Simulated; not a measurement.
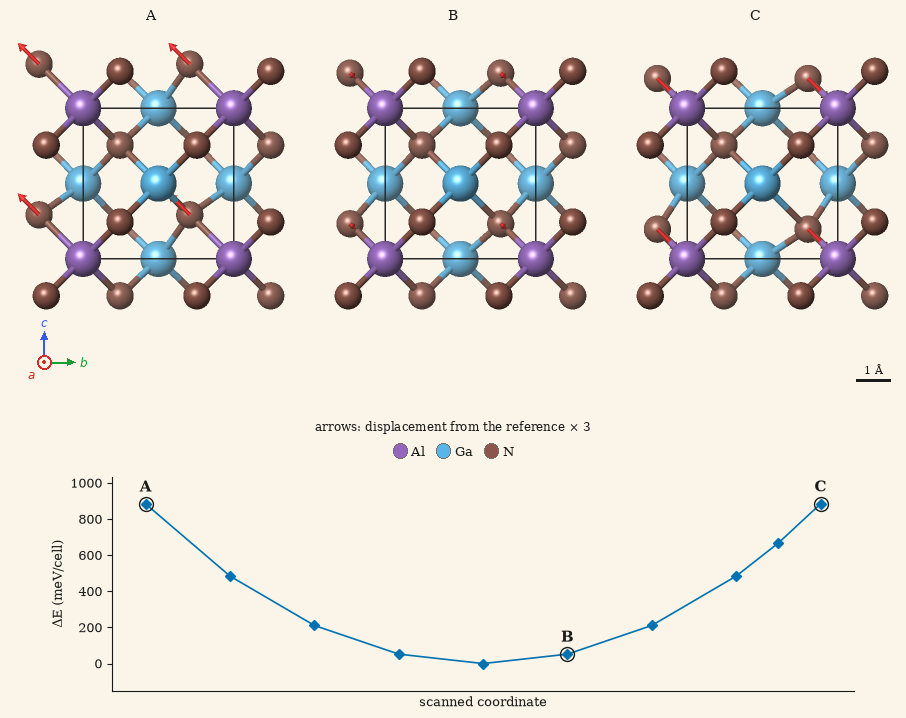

A scan of solid AlGa3N4 (P-43m) along one coordinate. Style: ball-and-stick. Shown: the cell of the calculation, along the a axis. Red arrows: displacements from the reference.

These are results of an electronic-structure code, DFT PBEsol, scalar-relativistic, plane waves, PAW, not measurements. Set-up: plane-wave cutoff 420 eV; k-point mesh 6 × 6 × 6; occupations gaussian; smearing width 0.05 eV; no spin polarisation. Energies (free energies at the smearing named) are counted from the relaxed crystal.

> Which coordinate changes from frame to frame?

An N atom (one in each cell of 8 atoms) is moved towards the nearest copy of atom 6 (N) at 3.096 Å, all else fixed. In the frames the displacement is −0.30 Å (A), 0.075 Å (B), 0.30 Å (C). The lowest computed point lies at the displacement 0.00 Å (0 meV/cell). The end points stand at 883 meV/cell (−0.30 Å) and 884 meV/cell (0.30 Å). A fit over the points gives a curvature at zero of about 19 eV/Å². The well is symmetric. At the highest point the shortest interatomic distance is 1.66 Å, against 1.90 Å in the reference. The distortion takes the space group from P-43m to Cm.

Time and hardware: 10 of the runs behind this (PBEsol single point; inputs of 8 atoms) took 7.3 to 31 s of wall time each (median 22 s), on 2 threads of Arm Neoverse N1 or Intel Xeon at 2.5 GHz (Skylake/Cascade Lake). The hosts were shared, and the program was a development build.
